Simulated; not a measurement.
# CuCl: one crystal by all-electron and frozen-core methods, part 2 of 2

Does the method matter for CuCl? The same cell, functional and mesh are run with full-potential LAPW, PAW with frozen cores and datasets made for this crystal.

DFT PBE; a database cell (COD). «Crystal datasets» are all-electron PAW datasets made for this crystal. Earlier steps stand in the parts before.

### Step 3. PAW with frozen cores

The input, input.yaml:

```yaml
crystal:
  lattice:
    - [3.9100002906, 0.0, 0.0]
    - [-1.9550001453, 3.3861595805, 0.0]
    - [0.0, 0.0, 6.42]
  atoms:
    - { symbol: Cu, position: [0.3333333333, 0.6666666667, 0.0] }
    - { symbol: Cu, position: [0.6666666667, 0.3333333333, 0.5] }
    - { symbol: Cl, position: [0.3333333333, 0.6666666667, 0.385] }
    - { symbol: Cl, position: [0.6666666667, 0.3333333333, 0.885] }
kpoints:
  mp_grid: { grid: [12, 12, 7] }
  band_path:
    path:
      - [0.0, 0.0, 0.0]
      - [0.5, 0.0, 0.0]
      - [0.3333333333, 0.3333333333, 0.0]
      - [0.0, 0.0, 0.0]
      - [0.0, 0.0, 0.5]
      - [0.5, 0.0, 0.5]
      - [0.3333333333, 0.3333333333, 0.5]
      - [0.0, 0.0, 0.5]
      - [0.5, 0.0, 0.5]
    npoints: 14
scf:
  occupations: { method: fermi_dirac, width: 0.03 }
hamiltonian:
  xc: pbe
  pseudopotentials: { kind: paw }
output:
  forces: true
  stress: true
  eigenvalues: true
  efg: { contact_densities: true }
  populations: true
  bader: true
  dos: { projected: true, de: 0.2, e_range: [-14, 8] }
  write_density: true
  write_potential: true
  elf: true
  volumetric_format: npy
```

The run is started by

```bash
$ dft run input.yaml --threads 1 --pin off --max-ram 6144MiB --backend cpu --events-out ev --progress --plain --runs-dir out
```

Standard output:

```text
Engine: dft
Pseudopotentials: kind: paw
Pseudopotential: Cu, paw, valence charge 19, recommended cutoff 420 eV (normal)
Pseudopotential: Cl, paw, valence charge 7, recommended cutoff 420 eV (normal)
Functional definition: PBE
  parameter kappa = 0.804
  parameter beta = 0.06672455060314922
  exchange = pbe_x(kappa = kappa, mu = beta*pi^2/3)
  correlation = pbe_c(beta = beta)
Crystal: 4 atoms, lattice volume = 85.000 Å³
Basis set: ecut = 420 eV, 1689 PW (Γ), exchange–correlation on 54×54×90 points (8 copies of the dense FFT grid, shifted against one another)
Bands: 32, of which v1, the nominal top of the filled ones, is band 26 counted from 1 (25 counted from 0)
Symmetry: 12 space group operations
Space group: P63mc (ITA 186), of the structure as read, at distance tolerance 4.4e-5 Å
k-points: 76 of 1008 (time reversal used)
Non-local potential: Cu, projectors of the file, l = 0: 3, l = 1: 2, l = 2: 3, l = 3: 1
Non-local potential: Cl, projectors of the file, l = 0: 2, l = 1: 2, l = 2: 2
PAW form: soft (Blöchl's): semilocal exchange-correlation on the pseudo side does not see the compensation charge
PAW one-centre angular grid: Cu, 590 points (default); XC on 64 Gauss nodes
PAW one-centre angular grid: Cl, 110 points (default); XC on 64 Gauss nodes
Initial density: superposition of atomic densities (neutral atoms: chi_scale 0, normalization atom), corrected by the library's trained network
Initial wavefunctions: pseudopotential atomic-orbital guess
Functional: x = pbe(κ = 0.804, μ = 0.2195149727645171), c = pbe(β = 0.06672455060314922)
SCF iter   1: F=—  HF=-15410.807188 eV  |F-HF|=—  |Δ(HF+E_count)|=         —  Δρ=1.49e-3  dr2=1.15e-3  ethr=1.77e-3  ⟨swp⟩=6.5  Hψ=10491  notcnv=0  defer=2
preconditioner: auto → Resta (q_TF=auto, 2.514 Å⁻¹)  ε∞=7.7  [insulator: Δε(μ)=0.455 eV  Ē_g=9.314 eV  σ=0.030 eV  W_gap=1.00  n_scr=22 (ndim 8)  ℏωp=24.2 eV  f_vac=0.165  D(μ)=0.00/eV (n_scr^D=0)  ε∞_Penn≈7.7]
SCF iter   2: F=—  HF=-15410.807637 eV  |F-HF|=—  |Δ(HF+E_count)|=   4.49e-4  Δρ=9.50e-4  dr2=4.30e-4  ethr=2.21e-6  ⟨swp⟩=3.1  Hψ=5749  notcnv=0  defer=18
SCF iter   3: F=—  HF=-15410.807488 eV  |F-HF|=—  |Δ(HF+E_count)|=   1.49e-4  Δρ=3.83e-4  dr2=1.16e-4  ethr=8.28e-7  ⟨swp⟩=2.5  Hψ=4127  notcnv=0  defer=19
SCF iter   4: F=—  HF=-15410.807514 eV  |F-HF|=—  |Δ(HF+E_count)|=   2.63e-5  Δρ=1.16e-4  dr2=1.77e-5  ethr=2.22e-7  ⟨swp⟩=2.4  Hψ=3345  notcnv=0  defer=19
SCF iter   5: F=—  HF=-15410.807522 eV  |F-HF|=—  |Δ(HF+E_count)|=   8.31e-6  Δρ=5.20e-5  dr2=3.43e-6  ethr=3.40e-8  ⟨swp⟩=2.0  Hψ=3433  notcnv=0  defer=19
SCF iter   6: F=—  HF=-15410.807526 eV  |F-HF|=—  |Δ(HF+E_count)|=   3.05e-6  Δρ=1.60e-5  dr2=2.30e-7  ethr=6.60e-9  ⟨swp⟩=2.0  Hψ=3446  notcnv=0  defer=19
SCF iter   7: F=-15410.807526 eV  HF=-15410.807526 eV  |F-HF|=1.91e-8  |Δ(HF+E_count)|=   2.67e-7  Δρ=5.90e-6  dr2=2.84e-8  ethr=1.92e-10  ⟨swp⟩=12.0  Hψ=18010  notcnv=0
SCF 1 converged in 7 iterations: F = -15410.807526 eV  dr2 = 2.84e-8
NSCF: frozen V_eff on 113 k-points
SCF converged after 7 iterations
Free energy (F): -15410.807526 eV
Harris-Foulkes:  -15410.807526 eV  (|F-HF|=1.91e-8)
Internal energy: -15410.807524 eV  (E = F + TS)
E sigma→0 (E₀):  -15410.807525 eV
Entropy (-TS):   -0.000002 eV (-0.001 meV/atom)
Fermi energy:    6.775762 eV
--- Per-component energies (eV) ---
  E_band       = -1072.884081
  E_kinetic    = 921.995306
  E_local      = -11976.235800  (includes V_loc(G=0)·N_el)
  E_nonlocal   = 875.999957
  E_hartree    = 5266.149387
  E_xc         = -386.461783
  E_vxc        = -465.984798  (∫ρ·V_xc dr)
  E_paw        = -4678.700407  (= ΣΔE_a)
  E_vpaw       = -960.940654  (= ΣTr[D̂ρ^β])
  E_aug_tail   = 0.000800  (compensation charges beyond the density's cutoff)
  E_ewald      = -5433.554984
  E_smearing   = -0.000002  (= −TS)
  E_closure    = 0.000000  (closes the sum)
  Σ components = -15410.807526   (vs F -15410.807526, Δ=0.00e0)
--- Forces (eV/Å), atoms counted from 1 ---
  atom   1  Cu     0.00000000     0.00000000     0.04415868
  atom   2  Cu     0.00000000    -0.00000000     0.04415868
  atom   3  Cl     0.00000000    -0.00000000    -0.04412131
  atom   4  Cl     0.00000000     0.00000000    -0.04412131
  max |Σ_I F_I| component: 7.47e-5 eV/Å
--- Stress (GPa, compression-positive) ---
       -2.295403       0.000000       0.000000
        0.000000      -2.295403      -0.000000
       -0.000000      -0.000000      -2.715216
  P = ⅓ Tr σ = -2.4353 GPa (-24.353 kbar)
--- PAW observables at the nuclei: V_zz in 10²¹ V/m², potentials from the cell's mean, atoms counted from 1 ---
  atom   1  Cu V_zz =    +0.947256   η = 0.0000   by run symmetry: allowed
            electrostatic potential = -3753.474994 V   contact ρ = 147533.472114 e/Å³
  atom   2  Cu V_zz =    +0.947256   η = 0.0000   by run symmetry: allowed
            electrostatic potential = -3753.474994 V   contact ρ = 147533.472114 e/Å³
  atom   3  Cl V_zz =    -1.049705   η = 0.0000   by run symmetry: allowed
            electrostatic potential = -1773.790737 V   contact ρ = 24095.037509 e/Å³
  atom   4  Cl V_zz =    -1.049705   η = 0.0000   by run symmetry: allowed
            electrostatic potential = -1773.790737 V   contact ρ = 24095.037509 e/Å³
--- Band table (eV; the first three rows and the last of 76) ---
  k-point 0: bands = ["-104.3916", "-104.3915", "-61.8237", "-61.8237", "-61.8236", "-61.8236", "-61.8202", "-61.8199", "-10.2209", "-9.8568", "0.3330", "1.7327", "1.7327", "1.7883", "1.7883", "1.9742", "5.1235", "5.1235", "5.2983", "5.2983", "5.3655", "6.1028", "6.1028", "6.3016", "6.5219", "6.5219", "6.9634", "9.0369", "13.0048", "13.1108", "13.1108", "13.3031"]
  k-point 1: bands = ["-104.3915", "-104.3915", "-61.8237", "-61.8237", "-61.8236", "-61.8236", "-61.8202", "-61.8199", "-10.2039", "-9.8759", "0.3965", "1.7350", "1.7350", "1.7849", "1.7849", "1.8627", "5.1343", "5.1343", "5.2926", "5.2926", "5.4076", "6.1204", "6.1204", "6.1959", "6.4988", "6.4988", "7.2093", "9.0241", "12.8394", "13.0911", "13.1226", "13.1226"]
  k-point 2: bands = ["-104.3915", "-104.3915", "-61.8237", "-61.8237", "-61.8236", "-61.8236", "-61.8201", "-61.8200", "-10.1557", "-9.9288", "0.5807", "1.5774", "1.7414", "1.7414", "1.7760", "1.7760", "5.1637", "5.1637", "5.2744", "5.2744", "5.5228", "6.0272", "6.1721", "6.1721", "6.4351", "6.4351", "7.7280", "8.9530", "12.4814", "12.6452", "13.1732", "13.1732"]
  k-point 75: bands = ["-104.3914", "-104.3914", "-61.8238", "-61.8238", "-61.8238", "-61.8238", "-61.8200", "-61.8200", "-9.7516", "-9.7516", "0.5141", "0.5141", "1.0733", "1.1656", "1.9173", "1.9173", "5.0294", "5.0621", "5.2777", "5.2777", "5.4697", "5.4813", "5.4813", "5.5011", "5.7825", "5.7825", "10.7081", "10.7081", "12.0114", "12.4018", "12.4018", "12.4170"]
--- Löwdin populations: 4 sites ---
  site symbol       q [e]
     0     Cu     18.4081
     1     Cu     18.4081
     2     Cl      7.4513
     3     Cl      7.4513
  spilling = 0.005406 (of n_electrons = 52.000000)
--- Bader charges: 4 sites ---
  site symbol  charge [e]  shift [e]
     0     Cu      0.6012     0.0008
     1     Cu      0.6012     0.0008
     2     Cl     -0.6013     0.0008
     3     Cl     -0.6012     0.0008
  estimated error of the sums over rays = 3.1e-4 e
```

Run time: 66 s. Hardware: 1 thread of Arm Neoverse V1, shared host; peak memory 0.49 GiB.

Result: pressure -2.44 GPa; gap 0.44 eV, direct at Γ; largest force 0.044 eV/Å; Vzz Cu1 0.95 (η = 0.00), Cl3 -1.05 (η = 0.00) (10²¹ V/m²).

```csv
atom,Bader charge (e),basin volume (Å³)
Cu1,+0.60,16.32
Cl3,-0.60,26.18
```

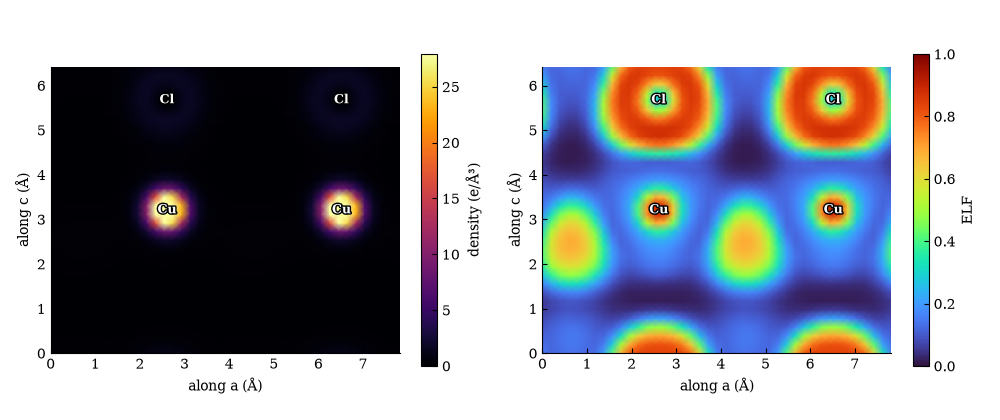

Density (left) and ELF (right) in a lattice plane of the grid's cell (edges 3.91 and 6.42 Å, at 0.333 of the third edge), which holds Cu and Cl. Only atoms in the plane are labelled; the density scale stops at 27.93 e/Å³. Both are smooth fields of the valence electrons: close to the nuclei they are not physical.

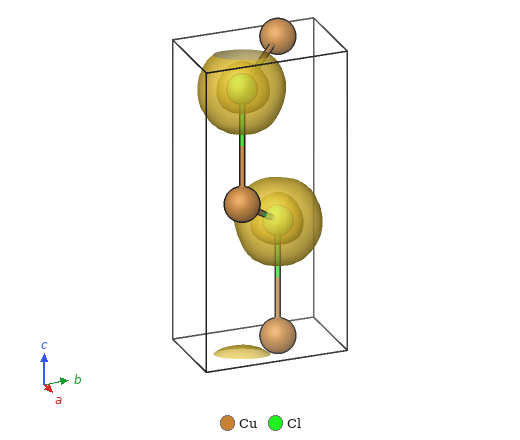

Surface of ELF = 0.82, drawn in one cell.

The highest ELF values outside the cores: 0.88 in the shell around Cl, 0.7 Å from Cl.

### Step 4. Datasets made for this crystal

input.yaml: that of step 3 with these lines changed.

```diff
@@ -23,3 +23,3 @@
       - [0.5, 0.0, 0.5]
-    npoints: 14
+    npoints: 8
 scf:
@@ -28,3 +28,3 @@
   xc: pbe
-  pseudopotentials: { kind: paw }
+  pseudopotentials: { kind: all_electron, datasets: crystal }
 output:
@@ -34,8 +34 @@
   efg: { contact_densities: true }
-  populations: true
-  bader: true
-  dos: { projected: true, de: 0.2, e_range: [-14, 8] }
-  write_density: true
-  write_potential: true
-  elf: true
-  volumetric_format: npy
```

The run is started by

```bash
$ dft run input.yaml --threads 1 --pin off --max-ram 6144MiB --backend cpu --events-out ev --progress --plain --runs-dir out
```

Standard output, shortened:

```text
[...]
[... 1 set-up line as earlier in the session ...]
Pseudopotential: Cu, paw, valence charge 19, recommended cutoff 280 eV (normal), Koelling and Harmon's equation, gaussian nucleus
Pseudopotential: Cl, paw, valence charge 7, recommended cutoff 280 eV (normal), Koelling and Harmon's equation, gaussian nucleus
[... 1 set-up line as earlier in the session ...]
[...]
Crystal: 4 atoms, lattice volume = 85.000 Å³
Basis set: ecut = 280 eV, 917 PW (Γ), exchange–correlation on 48×48×72 points (8 copies of the dense FFT grid, shifted against one another)
Bands: 22, of which v1, the nominal top of the filled ones, is band 18 counted from 1 (17 counted from 0)
[... 2 set-up lines as earlier in the session ...]
k-points: 76 of 1008 (time reversal used)
[...]
--- PAW observables at the nuclei: V_zz in 10²¹ V/m², potentials from the cell's mean, atoms counted from 1 ---
  atom   1  Cu V_zz =    +0.939316   η = 0.0000   by run symmetry: allowed
            electrostatic potential = -3753.378228 V   contact ρ = 147605.141381 e/Å³
  atom   2  Cu V_zz =    +0.939316   η = 0.0000   by run symmetry: allowed
            electrostatic potential = -3753.378228 V   contact ρ = 147605.141381 e/Å³
  atom   3  Cl V_zz =    -1.044000   η = 0.0000   by run symmetry: allowed
            electrostatic potential = -1773.792766 V   contact ρ = 24119.864824 e/Å³
  atom   4  Cl V_zz =    -1.044000   η = 0.0000   by run symmetry: allowed
            electrostatic potential = -1773.792766 V   contact ρ = 24119.864824 e/Å³
--- Band table (eV; the first three rows and the last of 76) ---
  k-point 0: bands = ["-9.9152", "-9.5518", "0.6385", "2.0370", "2.0370", "2.0921", "2.0921", "2.2783", "5.4287", "5.4287", "5.6035", "5.6035", "5.6708", "6.4078", "6.4078", "6.6060", "6.8264", "6.8264", "7.2687", "9.3418"]
[...]
```

Wall time 76 s (1 thread of Arm Neoverse V1, shared host); peak memory 0.91 GiB.

In short: pressure -2.41 GPa; gap 0.44 eV, direct at Γ; largest force 0.045 eV/Å; Vzz Cu1 0.94 (η = 0.00), Cl3 -1.04 (η = 0.00) (10²¹ V/m²).

```csv
atom,contact density (e/Å³)
Cu1,147605.1
Cl3,24119.86
```

### Step 5. Comparison

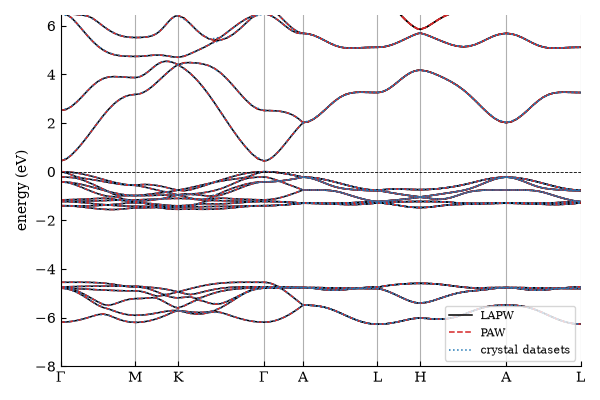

Bands of 3 runs (LAPW; PAW; crystal datasets) drawn together, counted from each run's valence-band top.

| method | pressure (GPa) | gap (eV) | largest force (eV/Å) | Vzz Cu1 (10²¹ V/m²) | Vzz Cl3 (10²¹ V/m²) | SCF cycles, all passes |
| --- | --- | --- | --- | --- | --- | --- |
| LAPW | -2.41 | 0.44 | 0.045 | – | – | 10 |
| PAW | -2.44 | 0.44 | 0.044 | 0.95 | -1.05 | 7 |
| crystal datasets | -2.41 | 0.44 | 0.045 | 0.94 | -1.04 | 10 |

### Step 6. Summary of results

The summary covers parts 1 to 2.

```
           quantity                                               value
           pressure   LAPW -2.41, PAW -2.44, crystal datasets -2.41 GPa
         gap (LAPW)                                0.44 eV, direct at Γ
      largest force  LAPW 0.045, PAW 0.044, crystal datasets 0.045 eV/Å
Bader charges (PAW)                              Cu1 +0.60, Cl3 -0.60 e
  highest ELF (PAW)                                0.88, 0.73 Å from Cl
```

At this geometry the cell is under tension of 2.4 GPa, so it would shrink if let go. The gap is 0.44 eV, direct at Γ. It is the Kohn-Sham gap of a semilocal functional, which mostly lies below the gap found in experiment. The top eV of the valence band is mostly Cu 3d (88 % of the projected weight). The projection holds only the free atom's occupied shells (Cu 4s, Cu 3d, Cl 3p in this range). The field gradient at Cl3, the largest by crystal datasets, is -1.05 by PAW and -1.04 by crystal datasets (10²¹ V/m²), within 5 %. In pressure, PAW differs from LAPW by -0.03 GPa and less than 0.01 eV in the gap. The forces differ by at most 1 meV/Å in a component, on a largest force of 0.045 eV/Å. The price, with the outputs that each input asks for: 2.9 min for LAPW against 66 s for PAW, about 2.7 to one.
